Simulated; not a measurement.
## ZnSe: geometry relaxation

System: ZnSe (4 atoms in the cell).
Method: DFT r2SCAN, scalar-relativistic, plane waves, PAW, no spin polarisation.

The structure was made by swapping elements on the sites of another compound; it need not be a known phase. It belongs to a series of runs on one base structure; here: S -> Se on all its sites, cell and atoms relaxed.

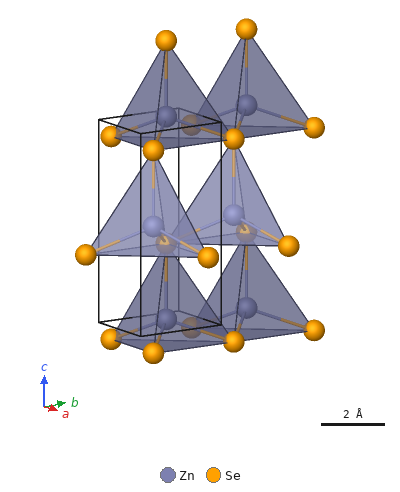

Fig. 1: The starting structure (polyhedral view of the cell of the calculation, repeated 1 × 2 × 1, seen slightly off an axis; polyhedra are completed across the faces of the cell).

Results in brief

```tsv
quantity	value
outcome	converged
space group (tolerance 0.01 Å)	P6₃mc (186)
electrons treated	56
free energy	−17610.9814 eV
Fermi energy	7.459 eV
gap on the k-point mesh	1.92 eV
pressure	0.02 GPa
final volume	91.00 Å³
largest force (length of the vector) at the end	0.001 eV/Å
final cell	a = 3.999 Å, b = 3.999 Å, c = 6.570 Å, α = 90.00°, β = 90.00°, γ = 120.00°
hardware	1 thread of Intel Xeon @ 2.50GHz (Skylake/Cascade Lake), 189 GiB of memory available, shared host
wall time	4.6 min
peak memory	0.61 GiB
```

The input
```yaml
crystal:
  lattice:
    - [3.970547746, 0.0, 0.0]
    - [-1.985273873, 3.438595215, 0.0]
    - [0.0, 0.0, 6.5139016519]
  atoms:
    - { symbol: Zn, position: [0.3333333333, 0.6666666667, 0.0003440772] }
    - { symbol: Zn, position: [0.6666666667, 0.3333333333, 0.5003440772] }
    - { symbol: Se, position: [0.3333333333, 0.6666666667, 0.3746559228] }
    - { symbol: Se, position: [0.6666666667, 0.3333333333, 0.8746559228] }
basis:
  ecutwfc: 500
kpoints:
  mp_grid: { grid: [12, 12, 4] }
hamiltonian:
  xc: r2scan
scf:
  occupations: { method: gaussian, width: 0.02 }
output:
  forces: true
  stress: true
  eigenvalues: true
relax:
  adjacent_minimum: "off"
  f_tol: 0.01
  max_steps: 60
  cell: { stress_tol: 0.1 }
```

Command:
```bash
dft run input.yaml --threads 1 --pin off --max-ram 2560MiB --backend cpu --events-out ev --progress --plain --runs-dir out
```

The program's output
```
Engine: dft, x86_64-unknown-linux-gnu
Pseudopotentials: kind: paw
Pseudopotential: Zn, paw, valence charge 12, recommended cutoff 500 eV (meta_gga), Zn.paw
Pseudopotential: Se, paw, valence charge 16, recommended cutoff 500 eV (meta_gga), Se.paw
Functional definition: r2SCAN
  parameter k0 = 0.174
  parameter k1 = 0.065
  parameter a1 = 4.9479
  exchange = r2scan_x(k0 = k0, k1 = k1, a1 = a1)
  correlation = r2scan_c
Crystal: 4 atoms, lattice volume = 88.935 Å³
Basis set: ecut = 500 eV, 2273 PW (Γ), exchange–correlation on 120×120×192 points (64 copies of the dense FFT grid, shifted against one another)
Bands: 34, of which v1, the nominal top of the filled ones, is band 28 counted from 1 (27 counted from 0)
Symmetry: 12 space group operations
Space group: P63mc (ITA 186), of the structure as read, at distance tolerance 4.5e-5 Å
k-points: 57 of 576 (time reversal used)
Non-local potential: Zn, projectors of the file, l = 0: 2, l = 1: 2, l = 2: 3, l = 3: 1
Non-local potential: Se, projectors of the file, l = 0: 2, l = 1: 2, l = 2: 3, l = 3: 1
PAW form: soft (Blöchl's): semilocal exchange-correlation on the pseudo side does not see the compensation charge
PAW frozen core: Zn, regenerated for the run's functional (the file was generated under x = pbe(κ = 0.804, μ = 0.2195149727645171), c = pbe(β = 0.06672455060314922))
PAW frozen core: Se, regenerated for the run's functional (the file was generated under x = pbe(κ = 0.804, μ = 0.2195149727645171), c = pbe(β = 0.06672455060314922))
PAW one-centre angular grid: Zn, 590 points (default); XC on 261 of its mesh's 2673 points in the sphere
PAW one-centre angular grid: Se, 590 points (default); XC on 160 Gauss nodes
Initial density: superposition of atomic densities (neutral atoms: chi_scale 0, normalization atom), corrected by the library's trained network
Initial wavefunctions: pseudopotential atomic-orbital guess
Functional: x = r2scan, c = r2scan; τ floored in thin density (d = 2e-4 eV/Å³)
SCF iter   1: F=—  HF=-17610.975843 eV  |F-HF|=—  |Δ(HF+E_count)|=         —  Δρ=1.42e-2  dr2=8.37e-2  dr2_τ=1.23e-2  ethr=1.77e-3  ⟨swp⟩=6.3  Hψ=8569  notcnv=0
preconditioner: auto → Resta (q_TF=auto, 2.526 Å⁻¹)  ε∞=4.9  [insulator: Δε(μ)=2.019 eV  Ē_g=12.032 eV  σ=0.020 eV  W_gap=1.00  n_scr=22 (ndim 8)  ℏωp=23.6 eV  f_vac=0.106  D(μ)=0.00/eV (n_scr^D=0)  ε∞_Penn≈4.9]
SCF iter   2: F=—  HF=-17610.973825 eV  |F-HF|=—  |Δ(HF+E_count)|=   2.02e-3  Δρ=2.01e-3  dr2=3.62e-3  dr2_τ=3.69e-4  ethr=1.49e-4  ⟨swp⟩=2.1  Hψ=3569  notcnv=0  defer=85
SCF iter   3: F=—  HF=-17610.971549 eV  |F-HF|=—  |Δ(HF+E_count)|=   2.28e-3  Δρ=3.04e-3  dr2=4.23e-3  dr2_τ=1.64e-5  ethr=6.46e-6  ⟨swp⟩=2.0  Hψ=3035  notcnv=0  defer=85
SCF iter   4: F=—  HF=-17610.971247 eV  |F-HF|=—  |Δ(HF+E_count)|=   3.02e-4  Δρ=1.01e-3  dr2=5.92e-4  dr2_τ=5.11e-6  ethr=6.46e-6  ⟨swp⟩=2.7  Hψ=3552  notcnv=0  defer=85
SCF iter   5: F=—  HF=-17610.971148 eV  |F-HF|=—  |Δ(HF+E_count)|=   9.84e-5  Δρ=2.03e-4  dr2=3.50e-5  dr2_τ=8.26e-7  ethr=1.06e-6  ⟨swp⟩=2.0  Hψ=3447  notcnv=0  defer=85
SCF iter   6: F=—  HF=-17610.971172 eV  |F-HF|=—  |Δ(HF+E_count)|=   2.35e-5  Δρ=8.92e-5  dr2=6.03e-6  dr2_τ=4.58e-8  ethr=6.25e-8  ⟨swp⟩=2.0  Hψ=2875  notcnv=0  defer=85
SCF iter   7: F=-17610.971173 eV  HF=-17610.971173 eV  |F-HF|=8.68e-8  |Δ(HF+E_count)|=   1.49e-6  Δρ=1.27e-5  dr2=9.62e-8  dr2_τ=2.90e-9  ethr=1.79e-10  ⟨swp⟩=7.5  Hψ=9830  notcnv=0
SCF 1 converged in 7 iterations: F = -17610.971173 eV  dr2 = 9.62e-8
  greatest PAW one-centre occupation: 1.000 electrons in one spin orbital (limit 2), on the Se atom at site 2 (counted from 0), in its partial waves of l = 2
relax step   1: F+E_penalty+E_count = -17610.97117333 eV  Δ(F+E_penalty+E_count) = +0.000e0 eV  max|allowed force component| = 6.690e-3 eV/Å  Δτ_max = 0.0000 Å  P = +1.589 GPa  Ω = 88.935 Å³  (7 SCF iters, dr2 threshold 1.00e-7 eV, accepted)
Crystal: 4 atoms, lattice volume = 90.576 Å³
Basis set: ecut = 500 eV, 2297 PW (Γ), exchange–correlation on 120×120×192 points (64 copies of the dense FFT grid, shifted against one another)
Initial density: handed on by an earlier stage of this run
Initial wavefunctions: those handed on with the density
iter 1 solved again at ethr=1.67e-6 eV; its pass at ethr=3.10e-3 eV (dr2=9.34e-4 eV) is discarded
SCF iter   1: F=—  HF=-17610.974780 eV  |F-HF|=—  |Δ(HF+E_count)|=         —  Δρ=8.54e-4  dr2=9.31e-4  dr2_τ=1.61e-3  ethr=1.67e-6  ⟨swp⟩=2.1  Hψ=9172  notcnv=0
preconditioner: auto → Resta (q_TF=auto, 2.518 Å⁻¹)  ε∞=5.0  [insulator: Δε(μ)=1.960 eV  Ē_g=11.755 eV  σ=0.020 eV  W_gap=1.00  n_scr=22 (ndim 8)  ℏωp=23.4 eV  f_vac=0.114  D(μ)=0.00/eV (n_scr^D=0)  ε∞_Penn≈5.0]
SCF iter   2: F=—  HF=-17610.980652 eV  |F-HF|=—  |Δ(HF+E_count)|=   5.87e-3  Δρ=4.38e-4  dr2=2.06e-4  dr2_τ=6.78e-6  ethr=1.66e-6  ⟨swp⟩=2.0  Hψ=3307  notcnv=0
SCF iter   3: F=—  HF=-17610.980638 eV  |F-HF|=—  |Δ(HF+E_count)|=   1.42e-5  Δρ=2.51e-4  dr2=7.91e-5  dr2_τ=6.44e-7  ethr=3.68e-7  ⟨swp⟩=2.0  Hψ=3534  notcnv=0
SCF iter   4: F=—  HF=-17610.980641 eV  |F-HF|=—  |Δ(HF+E_count)|=   3.22e-6  Δρ=1.12e-4  dr2=7.37e-6  dr2_τ=8.92e-8  ethr=1.41e-7  ⟨swp⟩=2.7  Hψ=3386  notcnv=0
SCF iter   5: F=—  HF=-17610.980640 eV  |F-HF|=—  |Δ(HF+E_count)|=   1.23e-6  Δρ=4.18e-5  dr2=1.50e-6  dr2_τ=3.50e-8  ethr=1.32e-8  ⟨swp⟩=2.0  Hψ=3534  notcnv=0
SCF iter   6: F=—  HF=-17610.980640 eV  |F-HF|=—  |Δ(HF+E_count)|=   2.97e-7  Δρ=3.13e-5  dr2=5.99e-7  dr2_τ=1.16e-8  ethr=7.14e-10  ⟨swp⟩=6.2  Hψ=8774  notcnv=0
SCF iter   7: F=-17610.980640 eV  HF=-17610.980640 eV  |F-HF|=6.05e-9  |Δ(HF+E_count)|=   1.09e-8  Δρ=7.57e-6  dr2=7.16e-8  dr2_τ=8.54e-10  ethr=7.14e-10  ⟨swp⟩=5.0  Hψ=8125  notcnv=0
SCF 2 converged in 7 iterations: F = -17610.980640 eV  dr2 = 7.16e-8
  greatest PAW one-centre occupation: 1.000 electrons in one spin orbital (limit 2), on the Se atom at site 3 (counted from 0), in its partial waves of l = 2
relax step   2: F+E_penalty+E_count = -17610.98063983 eV  Δ(F+E_penalty+E_count) = -9.467e-3 eV  max|allowed force component| = 1.003e-4 eV/Å  Δτ_max = 0.0015 Å  P = +0.317 GPa  Ω = 90.576 Å³  energy of the carried Pulay correction = -2.520e-4 eV  (7 SCF iters, dr2 threshold 4.00e-7 eV, accepted)
Crystal: 4 atoms, lattice volume = 90.998 Å³
Basis set: ecut = 500 eV, 2309 PW (Γ), exchange–correlation on 120×120×192 points (64 copies of the dense FFT grid, shifted against one another)
iter 1 solved again at ethr=1.39e-7 eV; its pass at ethr=3.10e-3 eV (dr2=7.81e-5 eV) is discarded
SCF iter   1: F=—  HF=-17610.980631 eV  |F-HF|=—  |Δ(HF+E_count)|=         —  Δρ=2.21e-4  dr2=6.60e-5  dr2_τ=1.03e-4  ethr=1.39e-7  ⟨swp⟩=2.1  Hψ=8984  notcnv=0
preconditioner: auto → Resta (q_TF=auto, 2.516 Å⁻¹)  ε∞=5.0  [insulator: Δε(μ)=1.925 eV  Ē_g=11.744 eV  σ=0.020 eV  W_gap=1.00  n_scr=22 (ndim 8)  ℏωp=23.4 eV  f_vac=0.112  D(μ)=0.00/eV (n_scr^D=0)  ε∞_Penn≈5.0]
SCF iter   2: F=—  HF=-17610.981012 eV  |F-HF|=—  |Δ(HF+E_count)|=   3.81e-4  Δρ=1.09e-4  dr2=1.30e-5  dr2_τ=4.59e-7  ethr=1.18e-7  ⟨swp⟩=2.0  Hψ=3022  notcnv=0
SCF iter   3: F=—  HF=-17610.981011 eV  |F-HF|=—  |Δ(HF+E_count)|=   1.08e-6  Δρ=6.26e-5  dr2=5.20e-6  dr2_τ=3.87e-8  ethr=2.32e-8  ⟨swp⟩=2.0  Hψ=3534  notcnv=0
SCF iter   4: F=—  HF=-17610.981011 eV  |F-HF|=—  |Δ(HF+E_count)|=   2.30e-7  Δρ=3.43e-5  dr2=6.27e-7  dr2_τ=6.61e-9  ethr=9.29e-9  ⟨swp⟩=2.0  Hψ=2844  notcnv=0
SCF iter   5: F=-17610.981011 eV  HF=-17610.981011 eV  |F-HF|=3.41e-8  |Δ(HF+E_count)|=   1.34e-7  Δρ=1.07e-5  dr2=9.89e-8  dr2_τ=2.39e-9  ethr=4.85e-10  ⟨swp⟩=6.0  Hψ=8537  notcnv=0
SCF 3 converged in 5 iterations: F = -17610.981011 eV  dr2 = 9.89e-8
relax step   3: F+E_penalty+E_count = -17610.98101099 eV  Δ(F+E_penalty+E_count) = -3.712e-4 eV  max|allowed force component| = 7.040e-4 eV/Å  Δτ_max = 0.0004 Å  P = +0.012 GPa  Ω = 90.998 Å³  energy of the carried Pulay correction = -3.162e-4 eV  (5 SCF iters, dr2 threshold 2.72e-7 eV, accepted)
Initial wavefunctions: pseudopotential atomic-orbital guess (no wavefunctions were taken with the density)
iter 1 solved again at ethr=7.18e-8 eV; its pass at ethr=3.10e-3 eV (dr2=4.02e-5 eV) is discarded
SCF iter   1: F=—  HF=-17610.981265 eV  |F-HF|=—  |Δ(HF+E_count)|=         —  Δρ=1.23e-4  dr2=4.56e-7  dr2_τ=8.46e-8  ethr=7.18e-8  ⟨swp⟩=2.9  Hψ=13564  notcnv=0
preconditioner: auto → Resta (q_TF=auto, 2.516 Å⁻¹)  ε∞=5.0  [insulator: Δε(μ)=1.919 eV  Ē_g=11.748 eV  σ=0.020 eV  W_gap=1.00  n_scr=22 (ndim 8)  ℏωp=23.4 eV  f_vac=0.112  D(μ)=0.00/eV (n_scr^D=0)  ε∞_Penn≈5.0]
SCF iter   2: F=—  HF=-17610.981353 eV  |F-HF|=—  |Δ(HF+E_count)|=   8.75e-5  Δρ=6.91e-5  dr2=5.30e-7  dr2_τ=9.33e-7  ethr=8.14e-10  ⟨swp⟩=2.0  Hψ=2994  notcnv=0
SCF iter   3: F=—  HF=-17610.981359 eV  |F-HF|=—  |Δ(HF+E_count)|=   6.75e-6  Δρ=2.63e-5  dr2=4.08e-8  dr2_τ=1.60e-7  ethr=8.14e-10  ⟨swp⟩=2.0  Hψ=2840  notcnv=0
SCF iter   4: F=—  HF=-17610.981361 eV  |F-HF|=—  |Δ(HF+E_count)|=   1.42e-6  Δρ=1.93e-6  dr2=2.57e-9  dr2_τ=4.36e-10  ethr=7.29e-11  ⟨swp⟩=2.0  Hψ=2964  notcnv=0
SCF iter   5: F=—  HF=-17610.981361 eV  |F-HF|=—  |Δ(HF+E_count)|=   6.05e-9  Δρ=6.95e-7  dr2=6.46e-10  dr2_τ=2.38e-11  ethr=4.59e-12  ⟨swp⟩=2.0  Hψ=3490  notcnv=0
SCF iter   6: F=-17610.981361 eV  HF=-17610.981361 eV  |F-HF|=5.09e-11  |Δ(HF+E_count)|=  1.64e-10  Δρ=2.93e-7  dr2=8.97e-11  dr2_τ=1.05e-11  ethr=1.00e-12  ⟨swp⟩=2.9  Hψ=7729  notcnv=0
SCF 4 converged in 6 iterations: F = -17610.981361 eV  dr2 = 8.97e-11
relax step   4: F+E_penalty+E_count = -17610.98136073 eV  Δ(F+E_penalty+E_count) = -3.497e-4 eV  max|allowed force component| = 7.644e-4 eV/Å  Δτ_max = 0.0000 Å  P = +0.017 GPa  Ω = 90.998 Å³  stress off target by 2.33e-2 GPa  SCF on the basis re-selected at this cell (its energy is not comparable with the rows above)  (6 SCF iters)
```

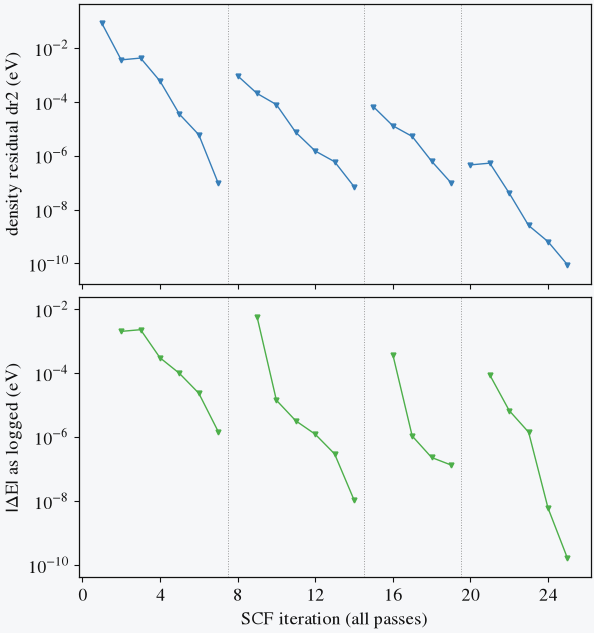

Fig. 2: Convergence of the self-consistent field: density residual dr2 and size of the energy change against the SCF iteration. The dotted lines part the SCF passes of the relaxation: geometry steps, rejected trials and re-solves on a re-selected basis. The passes take 7, 7, 5 and 6 iterations.

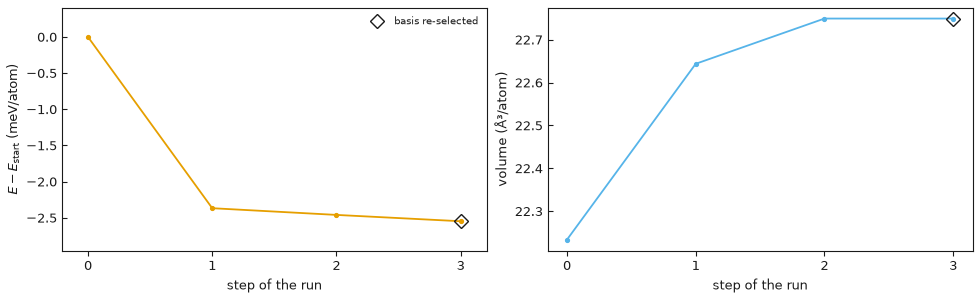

Fig. 3: Progress of the relaxation, step by step (the first geometry is step 0 here and step 1 in the log).

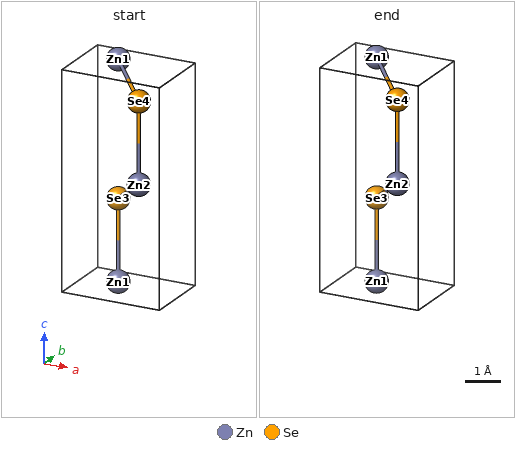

Fig. 4: Before (left) and after (right) the relaxation, at one scale (ball-and-stick view of the cell of the calculation, seen slightly off an axis). No atom moves by more than 0.005 Å relative to the cell. Cell: a = b 3.971 → 3.999 Å (+0.7 %), c 6.514 → 6.570 Å (+0.9 %). Volume +2.3 %. Distances before and after: Zn1–Se3 2.438 → 2.457 Å, Zn1–Se4 2.434 → 2.453 Å. The space group stays P6_3mc (No. 186). Over 2 geometry steps the energy falls by 2.5 meV per atom. Largest force component: 0.0067 eV/Å at the start, 0.00076 eV/Å at the end. Pressure: 1.59 GPa at the start and 0.02 GPa at the end. A last SCF at the same geometry on a re-selected plane-wave basis shifts the energy by −0.1 meV per atom. (Atoms are counted from 1 in the order of the input.)

```
basis re-selected at this cell: Δ(F+E_penalty+E_count) = -3.497e-4 eV, ΔP = +0.005 GPa vs the last step (what re-selecting the basis moved, of the pressure what is left beyond the Pulay correction that the steps carried, after the strain that the cell walked since its last selection, with what the two solves' SCF thresholds leave and, on support functions, any second-order correction that the steps lacked; it is no measure of the basis error at this ecutwfc). This SCF's stress stands 2.33e-2 GPa from its target on what of the cell is left free (relax.cell.stress_tol is 1.00e-1 GPa) and its largest allowed force component is 7.64e-4 eV/Å (relax.f_tol is 1.00e-2 eV/Å): within both
SCF converged after 6 iterations
Free energy (F): -17610.981361 eV
Harris-Foulkes:  -17610.981361 eV  (|F-HF|=5.09e-11)
Internal energy: -17610.981361 eV  (E = F + TS)
E sigma→0 (E₀):  -17610.981361 eV
Fermi energy:    7.458796 eV
--- Per-component energies (eV) ---
  E_band       = -799.109954
  E_kinetic    = 499.167923
  E_local      = -8809.628166  (includes V_loc(G=0)·N_el)
  E_nonlocal   = 45.972049
  E_hartree    = 4088.079442
  E_xc         = -444.448530
  E_vxc        = -318.535199  (∫ρ·V_xc dr)
  E_paw        = -7551.052738  (= ΣΔE_a)
  E_vpaw       = -408.387391  (= ΣTr[D̂ρ^β])
  E_aug_tail   = -0.000501  (compensation charges beyond the density's cutoff)
  E_vtau       = 16.141863  (kinetic-family band-sum trace: ∫τ·v_τ [+ j·A + Jᵃ·Aᵃ] dr)
  E_ewald      = -5435.176062
  E_core_change = -3.894778  (= ΣΔE_core)
  E_smearing   = -0.000000  (= −TS)
  E_closure    = -0.000000  (closes the sum)
  Σ components = -17610.981361   (vs F -17610.981361, Δ=0.00e0)
--- Forces (eV/Å), atoms counted from 1 ---
  atom   1  Zn     0.00000000     0.00000000    -0.00076111
  atom   2  Zn    -0.00000000    -0.00000000    -0.00076111
  atom   3  Se     0.00000000     0.00000000     0.00076762
  atom   4  Se    -0.00000000    -0.00000000     0.00076762
  max |Σ_I F_I| component: 1.30e-5 eV/Å
--- Stress (GPa, compression-positive) ---
        0.013195      -0.000000      -0.000000
        0.000000       0.013195       0.000000
       -0.000000       0.000000       0.023281
  P = ⅓ Tr σ = 0.0166 GPa (0.166 kbar)
--- Band table (eV; the first three rows and the last of 57) ---
  k-point 0: bands = ["-41.0980", "-41.0979", "-41.0959", "-41.0959", "-41.0958", "-41.0958", "-41.0903", "-41.0903", "-41.0902", "-41.0902", "-7.2472", "-6.4299", "-0.2158", "-0.2046", "-0.2046", "-0.1341", "-0.1341", "0.1560", "0.1560", "0.2065", "0.2065", "0.3381", "1.1525", "5.5847", "5.5847", "6.4060", "6.4990", "6.4990", "8.4185", "9.3556", "12.6984", "12.6984", "12.9834", "14.1790"]
  k-point 1: bands = ["-41.0980", "-41.0980", "-41.0959", "-41.0959", "-41.0958", "-41.0958", "-41.0903", "-41.0903", "-41.0902", "-41.0902", "-7.1423", "-6.5672", "-0.2121", "-0.1969", "-0.1969", "-0.1472", "-0.1472", "0.0438", "0.1653", "0.1653", "0.2011", "0.2011", "1.9290", "5.1687", "5.7068", "5.7068", "6.3513", "6.3513", "9.4296", "9.5150", "12.6979", "12.8149", "12.8149", "13.8164"]
  k-point 2: bands = ["-41.0980", "-41.0980", "-41.0959", "-41.0959", "-41.0959", "-41.0959", "-41.0902", "-41.0902", "-41.0902", "-41.0902", "-6.8706", "-6.8706", "-0.1747", "-0.1747", "-0.1747", "-0.1747", "-0.1607", "-0.1607", "0.1850", "0.1850", "0.1850", "0.1850", "3.4149", "3.4149", "6.0164", "6.0164", "6.0164", "6.0164", "9.8464", "9.8464", "13.2104", "13.2104", "13.2104", "13.2104"]
  k-point 56: bands = ["-41.0978", "-41.0978", "-41.0958", "-41.0958", "-41.0958", "-41.0958", "-41.0902", "-41.0902", "-41.0901", "-41.0901", "-6.2075", "-6.2075", "-0.0813", "-0.0813", "-0.0654", "-0.0654", "0.1112", "0.1112", "0.1556", "0.1556", "0.4378", "0.4378", "1.6162", "1.6162", "3.4256", "3.4256", "5.1221", "5.1221", "10.7612", "10.7612", "12.8547", "12.8547", "14.0972", "14.0972"]
--- Relaxed structure (3 steps of the walk, 3 accepted, 1 SCFs on fresh bases) ---
  F+E_penalty+E_count = -17610.98136073 eV   max|allowed force component| = 7.644e-4 eV/Å   (the final SCF, on the basis selected at the relaxed cell)
  cell:  # Å, volume = 90.9976 Å³
    - [3.999026391473897, 0.0, -1.1421121663297976e-34]
    - [-1.9995131957369485, 3.4632584454208084, 2.549252383190665e-34]
    - [-1.8736977371393028e-34, -8.431639817126863e-34, 6.570387160149014]
  atoms:
    - { symbol: Zn, position: [0.3333333333333334, 0.6666666666666669, 0.0005083903116703647] }
    - { symbol: Zn, position: [0.6666666666666666, 0.3333333333333334, 0.5005083903116704] }
    - { symbol: Se, position: [0.3333333333333334, 0.6666666666666669, 0.37449160968832956] }
    - { symbol: Se, position: [0.6666666666666666, 0.3333333333333334, 0.8744916096883297] }
```

Trajectory as extended XYZ (Å, eV, eV/Å), 4 frames, from step=1 to step=4
```
4
Lattice="3.9705 0.0000 0.0000 -1.9853 3.4386 0.0000 0.0000 0.0000 6.5139" Properties=species:S:1:pos:R:3:forces:R:3 step=1 energy=-17610.97117 pressure_GPa=1.59
Zn    0.0000    2.2924    0.0022    0.0000   0.0000   0.0067
Zn    1.9853    1.1462    3.2592    0.0000   0.0000   0.0067
Se    0.0000    2.2924    2.4405    0.0000   0.0000  -0.0067
Se    1.9853    1.1462    5.6974    0.0000   0.0000  -0.0067
4
Lattice="3.9920 0.0000 0.0000 -1.9960 3.4572 0.0000 0.0000 0.0000 6.5630" Properties=species:S:1:pos:R:3:forces:R:3 step=2 energy=-17610.98064 pressure_GPa=0.32
Zn    0.0000    2.3048    0.0037    0.0000   0.0000  -0.0001
Zn    1.9960    1.1524    3.2852    0.0000   0.0000  -0.0001
Se    0.0000    2.3048    2.4574    0.0000   0.0000   0.0001
Se    1.9960    1.1524    5.7389    0.0000   0.0000   0.0001
4
Lattice="3.9990 0.0000 0.0000 -1.9995 3.4633 0.0000 0.0000 0.0000 6.5704" Properties=species:S:1:pos:R:3:forces:R:3 step=3 energy=-17610.98101 pressure_GPa=0.01
Zn    0.0000    2.3088    0.0033    0.0000   0.0000  -0.0007
Zn    1.9995    1.1544    3.2885    0.0000   0.0000  -0.0007
Se    0.0000    2.3088    2.4606    0.0000   0.0000   0.0007
Se    1.9995    1.1544    5.7457    0.0000   0.0000   0.0007
4
Lattice="3.9990 0.0000 0.0000 -1.9995 3.4633 0.0000 0.0000 0.0000 6.5704" Properties=species:S:1:pos:R:3:forces:R:3 step=4 energy=-17610.98136 pressure_GPa=0.02
Zn    0.0000    2.3088    0.0033    0.0000   0.0000  -0.0008
Zn    1.9995    1.1544    3.2885    0.0000   0.0000  -0.0008
Se    0.0000    2.3088    2.4606    0.0000   0.0000   0.0008
Se    1.9995    1.1544    5.7457    0.0000   0.0000   0.0008
```
